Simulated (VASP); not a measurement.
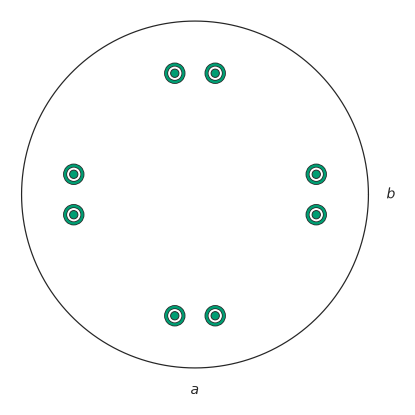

Stereographic projection: filled dots lie in the upper hemisphere, open rings in the lower. The c axis points at the viewer. The poles are all faces of one general form. Computed from the symmetry operations of a computed or model structure of composition NbRh.

> Name the crystal class.

4/mmm (D4h), order 16, tetragonal system: one fourfold axis, four twofold axes, five mirror planes, an inversion centre.

> Can such a crystal be piezoelectric, pyroelectric or chiral?

It is centrosymmetric, so neither piezoelectric nor pyroelectric; it is not chiral.

The run behind this (2 atoms in its input) took 5.1 min of wall time on one MPI rank of AMD EPYC 9R45 (Zen 5). The host was shared, so the time is rough.
